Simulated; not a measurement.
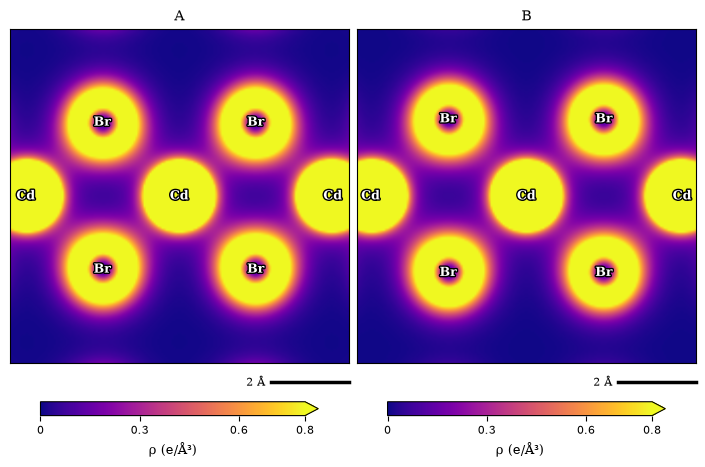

CdBr2. The valence charge density (pseudo) of two cells that differ in size and shape, on the (011) plane of each (indices in the axes of the calculation cell), at one length scale and on one colour scale; one has 27.2 and the other 29.7 Å³ an atom.

Space group R-3m.

The calculation used DFT PBEsol, scalar-relativistic, plane waves, PAW.

The density is the valence pseudo-density of a PAW calculation; it isn't the true density close to the nuclei.

The larger cell:

```yaml
crystal:
  lattice:
    - [4.00925, 0.00000, 0.00000]
    - [-2.00462, 1.15737, 6.41003]
    - [2.00462, -3.47211, 0.00000]
  atoms:
    - { symbol: Cd, position: [0.00000, 0.00000, 0.00000] }
    - { symbol: Br, position: [0.25000, 0.75000, 0.25000] }
    - { symbol: Br, position: [0.75000, 0.25000, 0.75000] }
```

The smaller cell: a = 3.950 Å, b = 6.453 Å, c = 3.950 Å, α = 107.82°, β = 60.00°, γ = 107.82°.

Question: Which is the denser cell? Describe the effect of the change.

Answer: Panel A is the smaller cell, by 9 % in volume. From the larger cell to the smaller, the shortest Cd–Br contact goes from 2.82 to 2.73 Å, and the density at its midpoint from 0.27 to 0.31 e/Å³; the pressure goes from −1.8 to 2.1 GPa; the Kohn–Sham gap goes from 2.6 eV to 2.7 eV.

Time and hardware: two timed runs behind this (PBEsol single point; inputs of 3 atoms) took 4.4 s of wall time each, on one thread of Arm Neoverse V1. Launch command: `dft run input.yaml --threads 1 --pin off --max-ram 2560MiB --backend cpu --events-out ev --progress --plain --runs-dir out`. The hosts were shared, and the program was a development build.
